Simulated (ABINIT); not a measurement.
**Optical-spectrum calculation, with input and output: PtTe2 (part 2 of 2)**

PtTe2 (P-3m1, 3 atoms in the cell); Kohn-Sham DFT of a periodic cell, LDA, PseudoDojo NC SR LDA v0.4.1 standard, no spin polarisation (ABINIT 10.8.3); cutoff 952.4 eV, 8×8×6 k-mesh, fermi-dirac of 0.05 eV. The structure derives from an entry of the Crystallography Open Database.

Geometry of the input (Å; fractional positions):
```
4.0100  0.0000  0.0000
-2.0050  3.4728  0.0000
0.0000  0.0000  5.2010
Pt 0.0000  0.0000  0.0000
Te 0.6667  0.3333  0.7500
Te 0.3333  0.6667  0.2500
```

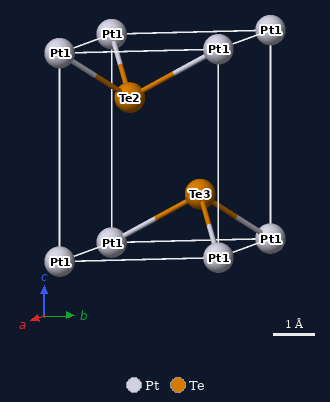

Figure 1. The structure (ball-and-stick view of the cell of the calculation, seen slightly off an axis; atoms are numbered from 1 in the order of the input).

### What the program printed, continued
```
--- !ResultsGS
iteration_state: {dtset: 1, }
comment   : Summary of ground state results
lattice_vectors:
- [  7.5778018,   0.0000000,   0.0000000, ]
- [ -3.7889009,   6.5625688,   0.0000000, ]
- [  0.0000000,   0.0000000,   9.8284656, ]
lattice_lengths: [   7.57780,    7.57780,    9.82847, ]
lattice_angles: [ 90.000,  90.000, 120.000, ] # degrees, (23, 13, 12)
lattice_volume:   4.8876808E+02
convergence: {deltae:  1.052E-11, res2:  3.195E-13, residm:  2.160E-04, diffor: null, }
etotal    :  -3.39992966E+02
entropy   :   0.00000000E+00
fermie    :   3.15185533E-01
cartesian_stress_tensor: # hartree/bohr^3
- [ -5.74267722E-05,   0.00000000E+00,   0.00000000E+00, ]
- [  0.00000000E+00,  -5.74267730E-05,   0.00000000E+00, ]
- [  0.00000000E+00,   0.00000000E+00,  -3.04821397E-05, ]
pressure_GPa:   1.4253E+00
xred      :
- [  0.0000E+00,   0.0000E+00,   0.0000E+00, Pt]
- [  6.6667E-01,   3.3333E-01,   7.5000E-01, Te]
- [  3.3333E-01,   6.6667E-01,   2.5000E-01, Te]
cartesian_forces: # hartree/bohr
- [ -9.47555437E-29,  -4.92364248E-28,  -5.78241159E-19, ]
- [  4.73777718E-28,   1.14884991E-27,  -1.33262388E-02, ]
- [ -3.79022175E-28,  -6.56485664E-28,   1.33262388E-02, ]
force_length_stats: {min:   5.78241159E-19, max:   1.33262388E-02, mean:   8.88415920E-03, }
...

 Integrated electronic density in atomic spheres:
 ------------------------------------------------
 Atom  Sphere_radius  Integrated_density
    1        2.00000         14.52581895
    2        2.00000         11.94300731
    3        2.00000         11.94300731
================================================================================

 ----iterations are completed or convergence reached----

 Mean square residual over all n,k,spin=   32.952E-08; max=  21.597E-05
 reduced coordinates (array xred) for    3 atoms
       0.000000000000      0.000000000000      0.000000000000
       0.666666666667      0.333333333333      0.750000000000
       0.333333333333      0.666666666667      0.250000000000
 rms dE/dt=  6.1743E-02; max dE/dt=  1.3098E-01; dE/dt below (all hartree)
    1       0.000000000000      0.000000000000      0.000000000000
    2      -0.000000000000     -0.000000000000      0.130976479304
    3       0.000000000000      0.000000000000     -0.130976479304

 cartesian coordinates (angstrom) at end:
    1      0.00000000000000     0.00000000000000     0.00000000000000
    2      2.00500000000000     1.15758728974600     3.90075000000000
    3      0.00000000000000     2.31517457949200     1.30025000000000

 cartesian forces (hartree/bohr) at end:
    1     -0.00000000000000    -0.00000000000000    -0.00000000000000
    2      0.00000000000000     0.00000000000000    -0.01332623879354
    3     -0.00000000000000    -0.00000000000000     0.01332623879354
 frms,max,avg= 6.2820492E-03 1.3326239E-02   0.000E+00  0.000E+00  0.000E+00 h/b

 cartesian forces (eV/Angstrom) at end:
    1     -0.00000000000000    -0.00000000000000    -0.00000000000000
    2      0.00000000000000     0.00000000000000    -0.68526275091195
    3     -0.00000000000000    -0.00000000000000     0.68526275091195
 frms,max,avg= 3.2303596E-01 6.8526275E-01   0.000E+00  0.000E+00  0.000E+00 e/A
 length scales=  7.577801764890  7.577801764890  9.828465580846 bohr
              =  4.010000000000  4.010000000000  5.201000000000 angstroms
 Fermi (or HOMO) energy (hartree) =   0.31519   Average Vxc (hartree)=  -0.42869
 Eigenvalues (hartree) for nkpt=  45  k points:
 kpt#   1, nband= 30, wtk=  0.00521, kpt=  0.0000  0.0000  0.0833 (reduced coord)
  -3.34357   -1.65702   -1.65702   -1.65256   -1.06323   -1.06323   -1.06276   -1.06276
  -1.06270   -1.06270   -1.06263   -1.06249   -1.06223   -1.06223   -0.21190   -0.08796
   0.06688    0.09126    0.09126    0.16823    0.16823    0.21525    0.29147    0.29147
   0.35695    0.36061    0.36061    0.41573    0.47650    0.53033
      occupation numbers for kpt#   1
   2.00000    2.00000    2.00000    2.00000    2.00000    2.00000    2.00000    2.00000
   2.00000    2.00000    2.00000    2.00000    2.00000    2.00000    2.00000    2.00000
   2.00000    2.00000    2.00000    2.00000    2.00000    2.00000    2.00000    2.00000
   0.00000    0.00000    0.00000    0.00000    0.00000    0.00000
 prteigrs : prtvol=0 or 1, do not print more k-points.

--- !EnergyTerms
iteration_state     : {dtset: 1, }
comment             : Components of total free energy in Hartree
kinetic             :  1.51118569644318E+02
hartree             :  8.19721502350930E+01
xc                  : -7.22825676313820E+01
Ewald energy        : -2.07669372340216E+02
psp_core            :  1.01114497608709E+01
local_psp           : -2.53249191384472E+02
non_local_psp       : -4.99936203082278E+01
internal            : -3.39992582024015E+02
'-kT*entropy'       : -3.84434570774110E-04
total_energy        : -3.39992966458586E+02
total_energy_eV     : -9.25167993122145E+03
band_energy         : -3.54332839956565E+01
...

 Cartesian components of stress tensor (hartree/bohr^3)
  sigma(1 1)= -5.74267722E-05  sigma(3 2)=  0.00000000E+00
  sigma(2 2)= -5.74267730E-05  sigma(3 1)=  0.00000000E+00
  sigma(3 3)= -3.04821397E-05  sigma(2 1)=  0.00000000E+00

-Cartesian components of stress tensor (GPa)         [Pressure=  1.4253E+00 GPa]
- sigma(1 1)= -1.68955397E+00  sigma(3 2)=  0.00000000E+00
- sigma(2 2)= -1.68955399E+00  sigma(3 1)=  0.00000000E+00
- sigma(3 3)= -8.96815511E-01  sigma(2 1)=  0.00000000E+00

================================================================================
== DATASET  2 ==================================================================

--- !DatasetInfo
iteration_state: {dtset: 2, }
dimensions: {natom: 3, nkpt: 45, mband: 35, nsppol: 1, nspinor: 1, nspden: 1, mpw: 4862, }
cutoff_energies: {ecut:  35.0, pawecutdg:  -1.0, }
electrons: {nelect:   5.00000000E+01, charge:   0.00000000E+00, occopt:   3.00000000E+00, tsmear:   1.83747000E-03, }
meta: {optdriver: 0, ionmov: 0, optcell: 0, iscf: -3, paral_kgb: 0, }
...

 mkfilename : getden/=0, take file _DEN from output of DATASET   1.

 Exchange-correlation functional for the present dataset will be:
  LDA: Perdew-Wang 92 LSD fit to Ceperley-Alder data - ixc=7
  J.P.Perdew and Y.Wang, PRB 45, 13244 (1992)

 Real(R)+Recip(G) space primitive vectors, cartesian coordinates (Bohr,Bohr^-1):
 R(1)=  7.5778018  0.0000000  0.0000000  G(1)=  0.1319644  0.0761897  0.0000000
 R(2)= -3.7889009  6.5625688  0.0000000  G(2)=  0.0000000  0.1523794  0.0000000
 R(3)=  0.0000000  0.0000000  9.8284656  G(3)=  0.0000000  0.0000000  0.1017453
 Unit cell volume ucvol=  4.8876808E+02 bohr^3
 Angles (23,13,12)=  9.00000000E+01  9.00000000E+01  1.20000000E+02 degrees

 getcut: wavevector=  0.0000  0.0000  0.0000  ngfft=  45  45  54
         ecut(hartree)=     35.000   => boxcut(ratio)=   2.06305
--------------------------------------------------------------------------------

================================================================================

--- !BeginCycle
iteration_state: {dtset: 2, }
solver: {iscf: -3, nstep: 120, nline: 4, wfoptalg: 0, }
tolerances: {tolwfr: 1.00E-12, }
...

     iter   Etot(hartree)      deltaE(h)  residm     vres2
 Non-SCF case, kpt    1 (  0.00000  0.00000  0.08333), residuals and eigenvalues=
  2.75E-13  8.10E-13  2.72E-13  1.36E-13  3.59E-13  2.62E-13  7.54E-13  7.64E-13
  6.14E-13  8.00E-13  6.72E-13  9.73E-13  8.95E-13  6.26E-13  4.35E-13  9.21E-13
  5.80E-13  3.46E-13  5.76E-13  3.74E-13  7.43E-13  5.65E-13  5.41E-13  5.04E-13
  3.55E-13  5.22E-13  6.23E-13  4.94E-13  4.68E-13  2.10E-13  6.19E-13  1.65E-06
  1.13E-06  1.30E-05  2.76E-06
 -3.3436E+00 -1.6570E+00 -1.6570E+00 -1.6526E+00 -1.0632E+00 -1.0632E+00
 -1.0628E+00 -1.0628E+00 -1.0627E+00 -1.0627E+00 -1.0626E+00 -1.0625E+00
 -1.0622E+00 -1.0622E+00 -2.1190E-01 -8.7963E-02  6.6882E-02  9.1257E-02
  9.1257E-02  1.6823E-01  1.6823E-01  2.1525E-01  2.9147E-01  2.9147E-01
  3.5695E-01  3.6061E-01  3.6061E-01  4.1573E-01  4.7650E-01  5.3033E-01
  5.3033E-01  6.6434E-01  6.6467E-01  6.6469E-01  6.7357E-01
 prteigrs : prtvol=0 or 1, do not print more k-points.

--- !ResultsGS
iteration_state: {dtset: 2, }
comment   : Summary of ground state results
lattice_vectors:
- [  7.5778018,   0.0000000,   0.0000000, ]
- [ -3.7889009,   6.5625688,   0.0000000, ]
- [  0.0000000,   0.0000000,   9.8284656, ]
lattice_lengths: [   7.57780,    7.57780,    9.82847, ]
lattice_angles: [ 90.000,  90.000, 120.000, ] # degrees, (23, 13, 12)
lattice_volume:   4.8876808E+02
convergence: {deltae:  0.000E+00, res2:  0.000E+00, residm:  9.993E-13, diffor:  0.000E+00, }
etotal    :  -3.39992966E+02
entropy   :   0.00000000E+00
fermie    :   3.15185532E-01
cartesian_stress_tensor: null
pressure_GPa: null
xred      :
- [  0.0000E+00,   0.0000E+00,   0.0000E+00, Pt]
- [  6.6667E-01,   3.3333E-01,   7.5000E-01, Te]
- [  3.3333E-01,   6.6667E-01,   2.5000E-01, Te]
cartesian_forces: null
force_length_stats: {min: null, max: null, mean: null, }
...

 Integrated electronic density in atomic spheres:
 ------------------------------------------------
 Atom  Sphere_radius  Integrated_density
    1        2.00000         14.52581885
    2        2.00000         11.94300727
    3        2.00000         11.94300727
================================================================================

 ----iterations are completed or convergence reached----

 Mean square residual over all n,k,spin=   52.924E-14; max=  99.933E-14
 reduced coordinates (array xred) for    3 atoms
       0.000000000000      0.000000000000      0.000000000000
       0.666666666667      0.333333333333      0.750000000000
       0.333333333333      0.666666666667      0.250000000000

 cartesian coordinates (angstrom) at end:
    1      0.00000000000000     0.00000000000000     0.00000000000000
    2      2.00500000000000     1.15758728974600     3.90075000000000
    3      0.00000000000000     2.31517457949200     1.30025000000000
 length scales=  7.577801764890  7.577801764890  9.828465580846 bohr
              =  4.010000000000  4.010000000000  5.201000000000 angstroms
 Eigenvalues (hartree) for nkpt=  45  k points:
 kpt#   1, nband= 35, wtk=  0.00521, kpt=  0.0000  0.0000  0.0833 (reduced coord)
  -3.34357   -1.65702   -1.65702   -1.65256   -1.06323   -1.06323   -1.06276   -1.06276
  -1.06270   -1.06270   -1.06263   -1.06249   -1.06223   -1.06223   -0.21190   -0.08796
   0.06688    0.09126    0.09126    0.16823    0.16823    0.21525    0.29147    0.29147
   0.35695    0.36061    0.36061    0.41573    0.47650    0.53033    0.53033    0.66434
   0.66467    0.66469    0.67357
      occupation numbers for kpt#   1
   2.00000    2.00000    2.00000    2.00000    2.00000    2.00000    2.00000    2.00000
   2.00000    2.00000    2.00000    2.00000    2.00000    2.00000    2.00000    2.00000
   2.00000    2.00000    2.00000    2.00000    2.00000    2.00000    2.00000    2.00000
   0.00000    0.00000    0.00000    0.00000    0.00000    0.00000    0.00000    0.00000
   0.00000    0.00000    0.00000
 prteigrs : prtvol=0 or 1, do not print more k-points.

--- !EnergyTerms
iteration_state     : {dtset: 2, }
comment             : Components of total free energy in Hartree
kinetic             :  1.51118567594143E+02
hartree             :  8.19721502350930E+01
xc                  : -7.22825676313820E+01
Ewald energy        : -2.07669372340216E+02
psp_core            :  1.01114497608709E+01
local_psp           : -2.53249191384472E+02
non_local_psp       : -4.99936193586065E+01
internal            : -3.39992583124570E+02
'-kT*entropy'       : -3.84434589802954E-04
total_energy        : -3.39992967559159E+02
...

--- !EnergyTermsDC
iteration_state     : {dtset: 2, }
comment             : '"Double-counting" decomposition of free energy'
band_energy         : -3.54332840597411E+01
Ewald energy        : -2.07669372340216E+02
psp_core            :  1.01114497608709E+01
xc_dc               : -1.07001375384913E+02
internal            : -3.39992582023999E+02
'-kT*entropy'       : -3.84434589802954E-04
total_energy_dc     : -3.39992966458589E+02
...

================================================================================
== DATASET  3 ==================================================================

--- !DatasetInfo
iteration_state: {dtset: 3, }
dimensions: {natom: 3, nkpt: 45, mband: 31, nsppol: 1, nspinor: 1, nspden: 1, mpw: 4862, }
cutoff_energies: {ecut:  35.0, pawecutdg:  -1.0, }
electrons: {nelect:   5.00000000E+01, charge:   0.00000000E+00, occopt:   3.00000000E+00, tsmear:   1.83747000E-03, }
meta: {optdriver: 8, wfk_task: 7, }
...

 mkfilename : getwfk/=0, take file _WFK from output of DATASET   2.

 Exchange-correlation functional for the present dataset will be:
  LDA: Perdew-Wang 92 LSD fit to Ceperley-Alder data - ixc=7
  J.P.Perdew and Y.Wang, PRB 45, 13244 (1992)

--------------------------------------------------------------------------------

 Computation of velocity matrix elements (DDK)

 Parameters extracted from the Abinit header:
    ecut:     35.0
    nkpt:    384
    mband:   35
    nsppol:  1
    nspinor: 1
    useylm:  0
    inclvkb: 2
    bmin: 1, bmax: 35
    Computing diagonal and off-diagonal matrix elements
    Between band index bmin: 1, bmax: 35

== END DATASET(S) ==============================================================
================================================================================

 -outvars: echo values of variables after computation  --------
            acell      7.5778017649E+00  7.5778017649E+00  9.8284655808E+00 Bohr
           etotal1    -3.3999296646E+02
           etotal2    -3.3999296646E+02
           etotal3     0.0000000000E+00
            fcart1    -9.4755543686E-29 -4.9236424788E-28 -5.7824115866E-19
                       4.7377771843E-28  1.1488499117E-27 -1.3326238794E-02
                      -3.7902217474E-28 -6.5648566384E-28  1.3326238794E-02
            fcart3     0.0000000000E+00  0.0000000000E+00  0.0000000000E+00
                       0.0000000000E+00  0.0000000000E+00  0.0000000000E+00
                       0.0000000000E+00  0.0000000000E+00  0.0000000000E+00
            rprim      1.0000000000E+00  0.0000000000E+00  0.0000000000E+00
                      -5.0000000000E-01  8.6602540380E-01  0.0000000000E+00
                       0.0000000000E+00  0.0000000000E+00  1.0000000000E+00
           strten1    -5.7426772210E-05 -5.7426772952E-05 -3.0482139657E-05
                       0.0000000000E+00  0.0000000000E+00  0.0000000000E+00
           strten3     0.0000000000E+00  0.0000000000E+00  0.0000000000E+00
                       0.0000000000E+00  0.0000000000E+00  0.0000000000E+00
           xangst      0.0000000000E+00  0.0000000000E+00  0.0000000000E+00
                       2.0050000000E+00  1.1575872897E+00  3.9007500000E+00
                       8.2468020722E-17  2.3151745795E+00  1.3002500000E+00
             xred      0.0000000000E+00  0.0000000000E+00  0.0000000000E+00
                       6.6666666667E-01  3.3333333333E-01  7.5000000000E-01
                       3.3333333333E-01  6.6666666667E-01  2.5000000000E-01
 Calculation completed.
```

### Summary

| quantity | value |
| --- | --- |
| outcome | converged |
| space group (tolerance 0.01 Å) | P-3m1 (164) |
| electrons treated | 50 |
| free energy | −9251.6799 eV |
| Fermi energy of the self-consistent step | 8.577 eV |
| pressure | 1.43 GPa |
| largest force (length of the vector) | 0.685 eV/Å |
| hardware | 1 thread of Arm Neoverse V2, 24 GiB of memory available, shared host |

### Notes

Points of doubt noted for this run: cutoff too low for stress; no intraband term. Spin–orbit coupling is left out, which matters for Pt.
